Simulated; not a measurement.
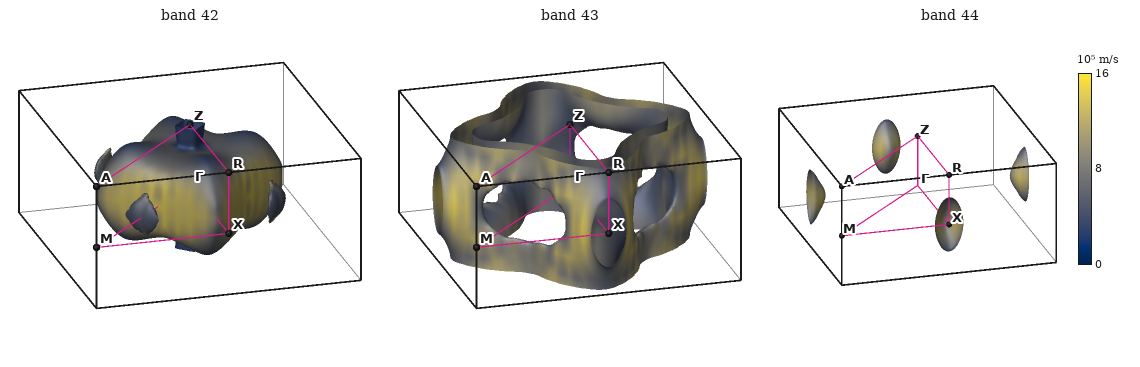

Fermi surface of ThSb2 in space group P4/nmm (the three sheets of greatest area among four bands), coloured by the Fermi speed.

Level of theory: DFT PBEsol, scalar-relativistic, plane waves, PAW; levels and slopes on a dense k mesh at the converged density. No spin polarisation. Mesh 26×26×12, interpolated with the band slopes. The geometry was not relaxed.

Give the range and mean of the Fermi speed for each band.

Answer. Band 42: 2.8 to 14 × 10⁵ m/s over most of the sheet, 6.4 × 10⁵ m/s on average over states. Band 43: 4.7 to 13 × 10⁵ m/s over most of the sheet, 7.5 × 10⁵ m/s on average over states. Band 44: 5.1 to 13 × 10⁵ m/s over most of the sheet, 9.0 × 10⁵ m/s on average over states.

Spin-orbit coupling is left out; with Th and Sb it can split, shift or remove sheets.

The run behind this (6 atoms in its input) took 6.5 min of wall time on 2 threads of Arm Neoverse N1, with a peak memory of 2.6 GiB. The host was shared, so the time is rough. The program was a development build.
